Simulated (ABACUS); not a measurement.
Run report: Ga, geometry relaxation (part 1 of 2)

System: Ga (P2₁/m, 2 atoms in the cell).
Method: Kohn-Sham DFT of a periodic cell, PBE, PseudoDojo NC SR 0.4.1 PBE standard (ABACUS 3.10.1).

The structure derives from a Materials Project entry. The run did not end well. It belongs to a series of runs on one base structure; here: strain_along_c = 0.06.

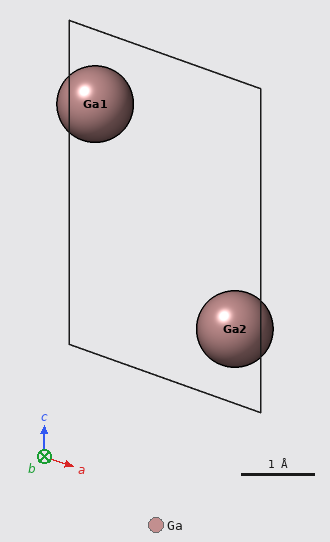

Fig. 1: The structure as given in the input (ball-and-stick view of the cell of the calculation, along the b axis; atoms are numbered from 1 in the order of the input). Near neighbours in the crystal (not all of them lie inside the picture): Ga has 8 Ga at 2.80 to 2.92 Å.

### Input
```python
"""Relaxation by an ASE optimiser with ABACUS as a small file-based calculator."""
import re
import subprocess
import numpy as np
from ase.calculators.calculator import Calculator, all_changes
from ase.io import read
from ase.optimize import FIRE
from ase.stress import full_3x3_to_voigt_6_stress
from ase.units import Bohr, GPa

atoms = read("Ga.xyz")
atoms = atoms[(-atoms.numbers).argsort(kind="stable")]  # ABACUS lists atoms element by element
pseudo = {'Ga': 'Ga.upf'}
orbital = {}
magmoms = None
kmesh = [7, 6, 5]
params = {
    'suffix': 'Ga',
    'calculation': 'scf',
    'basis_type': 'pw',
    'pseudo_dir': './',
    'symmetry': 1,
    'dft_functional': 'pbe',
    'ecutwfc': 81,
    'pseudo_rcut': 7,
    'nspin': 1,
    'nbands': 17,
    'ks_solver': 'dav',
    'smearing_method': 'fd',
    'smearing_sigma': 0.00367493,
    'scf_thr': 1e-08,
    'scf_nmax': 100,
    'mixing_type': 'broyden',
    'mixing_beta': 0.7,
    'cal_force': 1,
    'cal_stress': 1,
    'kpar': 4,
}


def write_input(atoms):
    symbols = atoms.get_chemical_symbols()
    elements = list(dict.fromkeys(symbols))
    lines = ["ATOMIC_SPECIES"] + [f"{e} {atoms.get_masses()[symbols.index(e)]:.4f} {pseudo[e]}" for e in elements]
    if orbital:
        lines += ["", "NUMERICAL_ORBITAL"] + [orbital[e] for e in elements]
    lines += ["", "LATTICE_CONSTANT", f"{1 / Bohr:.10f}", "", "LATTICE_VECTORS"]
    lines += [" ".join(f"{x:.10f}" for x in v) for v in atoms.cell]
    lines += ["", "ATOMIC_POSITIONS", "Direct"]
    for e in elements:
        lines += ["", e, "0.0", str(symbols.count(e))]
        for i, p in enumerate(atoms.get_scaled_positions(wrap=False)):
            if symbols[i] == e:
                mag = "" if magmoms is None else " mag " + " ".join(str(x) for x in (magmoms[i] if isinstance(magmoms[i], list) else [magmoms[i]]))
                lines.append(" ".join(f"{x:.10f}" for x in p) + " 1 1 1" + mag)
    open("STRU", "w").write("\n".join(lines) + "\n")
    open("KPT", "w").write("K_POINTS\n0\nGamma\n%d %d %d 0 0 0\n" % tuple(kmesh))
    open("INPUT", "w").write("INPUT_PARAMETERS\n" + "".join(f"{k:<20s}{v}\n" for k, v in params.items()))


class Abacus(Calculator):
    implemented_properties = ["energy", "free_energy", "forces", "stress"]

    def calculate(self, atoms=None, properties=("energy",), system_changes=all_changes):
        super().calculate(atoms, properties, system_changes)
        write_input(self.atoms)
        subprocess.run(['mpirun', '-np', '4', 'abacus'], check=True)
        log = open("OUT.Ga/running_scf.log").read()
        if "charge density convergence is achieved" not in log:
            raise RuntimeError("SCF not converged")
        rows = lambda title, n: np.array([l.split()[-3:] for l in log.split(title)[-1].split("\n")[2:2 + n]], float)
        energy = float(re.findall(r"FINAL_ETOT_IS (\S+)", log)[-1])
        stress = -rows("TOTAL-STRESS", 3) / 10 * GPa  # ABACUS prints kbar, compression positive
        self.results = dict(energy=energy, free_energy=energy, forces=rows("TOTAL-FORCE", len(self.atoms)), stress=full_3x3_to_voigt_6_stress(stress))


atoms.calc = Abacus()
opt = FIRE(atoms, logfile="opt.log", trajectory="relax.traj")
print("optimiser converged:", opt.run(fmax=0.01, steps=60))
```

### File Ga.xyz
```
2
Lattice="2.7953944704 0.0000000000 -0.0504115580 0.0000000000 3.2816087900 0.0000000000 -1.4240369645 0.0000000000 4.2296895669" Properties=species:S:1:pos:R:3 pbc="T T T"
Ga    -0.7204963659      2.4612065925      3.2507813980
Ga     2.0918538718      0.8204021975      0.9284966109
```

### File INPUT
```
INPUT_PARAMETERS
suffix              Ga
calculation         scf
basis_type          pw
pseudo_dir          ./
symmetry            1
dft_functional      pbe
ecutwfc             81
pseudo_rcut         7
nspin               1
nbands              17
ks_solver           dav
smearing_method     fd
smearing_sigma      0.00367493
scf_thr             1e-08
scf_nmax            100
mixing_type         broyden
mixing_beta         0.7
cal_force           1
cal_stress          1
kpar                4
```

### File STRU
```
ATOMIC_SPECIES
Ga 69.7230 Ga.upf

LATTICE_CONSTANT
1.8897261258

LATTICE_VECTORS
2.7953944704 0.0000000000 -0.0504115580
0.0000000000 3.2816087900 0.0000000000
-1.4240369645 0.0000000000 4.2296895669

ATOMIC_POSITIONS
Direct

Ga
0.0
2
0.1327083887 0.7500000000 0.7672899318 1 1 1
0.8672916113 0.2500000000 0.2327100682 1 1 1
```

### File KPT
```
K_POINTS
0
Gamma
7 6 5 0 0 0
```

Machine: 4 threads of Intel Xeon @ 2.50GHz (Skylake/Cascade Lake), 12 GiB of memory available, shared host.

Launched with:
```bash
OMP_NUM_THREADS=1 python run_abacus.py > log
```

### The program's output
```
ABACUS v3.10.1

               Atomic-orbital Based Ab-initio Computation at UStc

 ------------------------------------------------------------------------------------

 READING GENERAL INFORMATION
                           global_out_dir = OUT.Ga/
                           global_in_card = INPUT
                               pseudo_dir = ./
                              orbital_dir =
                                    DSIZE = 4
                                    GSIZE = 1

 READING UNITCELL INFORMATION
                                    ntype = 1
                  lattice constant (Bohr) = 1.88973
              lattice constant (Angstrom) = 1

 READING ATOM TYPE 1
                               atom label = Ga
                      L=0, number of zeta = 1
                      L=1, number of zeta = 1
                      L=2, number of zeta = 1
             number of atom for this type = 2

                        TOTAL ATOM NUMBER = 2
DIRECT COORDINATES
    atom                   x                   y                   z     mag                  vx                  vy                  vz
taud_Ga1            0.1327083887        0.7500000000        0.7672899318  0.0000        0.0000000000        0.0000000000        0.0000000000
taud_Ga2            0.8672916113        0.2500000000        0.2327100682  0.0000        0.0000000000        0.0000000000        0.0000000000

                          Volume (Bohr^3) = 260.25
                             Volume (A^3) = 38.565

 Lattice vectors: (Cartesian coordinate: in unit of a_0)
             +2.79539                  +0          -0.0504116
                   +0            +3.28161                  +0
             -1.42404                  +0            +4.22969
 Reciprocal vectors: (Cartesian coordinate: in unit of 2 pi/a_0)
            +0.359917                  -0           +0.121175
                   -0           +0.304729                  -0
          +0.00428967                  -0           +0.237868
 The esolver type has been set to : ksdft_pw

                PAO radial cut off (Bohr) = 7

 Read in pseudopotential file is Ga.upf
                     pseudopotential type = NC
          exchange-correlation functional = PBE
                 nonlocal core correction = 1
                        valence electrons = 13
                                     lmax = 2
                           number of zeta = 3
                     number of projectors = 6
                           L of projector = 0
                           L of projector = 0
                           L of projector = 1
                           L of projector = 1
                           L of projector = 2
                           L of projector = 2
     initial pseudo atomic orbital number = 18

 SETUP THE ELECTRONS NUMBER
            electron number of element Ga = 13
      total electron number of element Ga = 26
            AUTOSET number of electrons:  = 26
                           occupied bands = 13
                                   NBANDS = 17
                                   NLOCAL = 18

%%%%%%%%%%%%%%%%%%%%%%%%%%%%%%%%%%%%%%%%%%%%%%%%%%%%%%%%%%%%%%%%%%%%%%%%%%%%%%%%%%%%%%%%%%%%%%%%%%%%%%%%%%
 Warning: the number of valence electrons in pseudopotential > 3 for Ga: [Ar] 3d10 4s2 4p1
 Pseudopotentials with additional electrons can yield (more) accurate outcomes, but may be less efficient.
 If you're confident that your chosen pseudopotential is appropriate, you can safely ignore this warning.
%%%%%%%%%%%%%%%%%%%%%%%%%%%%%%%%%%%%%%%%%%%%%%%%%%%%%%%%%%%%%%%%%%%%%%%%%%%%%%%%%%%%%%%%%%%%%%%%%%%%%%%%%%

 SETUP THE PLANE WAVE BASIS
 energy cutoff for charge/potential (unit:Ry) = 324
            fft grid for charge/potential = [ 32, 36, 50 ]
                        fft grid division = [ 1, 1, 1 ]
        big fft grid for charge/potential = [ 32, 36, 50 ]
                                     nbxx = 57600
                                     nrxx = 57600

 SETUP PLANE WAVES FOR CHARGE/POTENTIAL
                    number of plane waves = 25599
                         number of sticks = 849

 PARALLEL PW FOR CHARGE/POTENTIAL
     PROC   COLUMNS(POT)             PW
        1            849          25599
 --------------- sum -------------------
        1            849          25599
                            number of |g| = 6680
                                  max |g| = 29.3058
                                  min |g| = 0

----------- Double Check Mixing Parameters Begin ------------
mixing_type: broyden
mixing_beta: 0.7
mixing_gg0: 1
mixing_gg0_min: 0.1
mixing_ndim: 8
----------- Double Check Mixing Parameters End ------------

 LATTICE VECTORS: (CARTESIAN COORDINATE: IN UNIT OF A0)
             +2.79539                  +0          -0.0504116
                   +0            +3.28161                  +0
             -1.42404                  +0            +4.22969
                       right hand lattice = 1
                                   NORM_A = 2.79585
                                   NORM_B = 3.28161
                                   NORM_C = 4.46298
                           ALPHA (DEGREE) = 90
                           BETA  (DEGREE) = 109.64
                           GAMMA (DEGREE) = 90

 The lattice vectors have been changed (STRU_SIMPLE.cif)

(for optimal symmetric configuration:)
                             BRAVAIS TYPE = 12
                     BRAVAIS LATTICE NAME = 12. Monoclinic P (simple)
                                    ibrav = 12
                                    IBRAV = 12
                                  BRAVAIS = SIMPLE MONOLINIC CELL
                       LATTICE CONSTANT A = 5.86595
                                B/A RATIO = 0.559434
                                C/A RATIO = 1.70216
                                COS(BETA) = -0.979664
Original cell was already a primitive cell.
                        ROTATION MATRICES = 4
              PURE POINT GROUP OPERATIONS = 2
                   SPACE GROUP OPERATIONS = 4
                                       C2 = 0
                                       C3 = 0
                                       C4 = 0
                                       C6 = 0
                                       S1 = 0
                                       S3 = 0
                                       S4 = 0
                                       S6 = 0
                              POINT GROUP = S_2
                                       C2 = 1
                                       C3 = 0
                                       C4 = 0
                                       C6 = 0
                                       S1 = 1
                                       S3 = 0
                                       S4 = 0
                                       S6 = 0
               POINT GROUP IN SPACE GROUP = C_2h
```

The PBE relaxation behind this (2 atoms in its input) was stopped at its time limit on 4 MPI ranks of Intel Xeon Platinum 8259CL (Skylake/Cascade Lake).
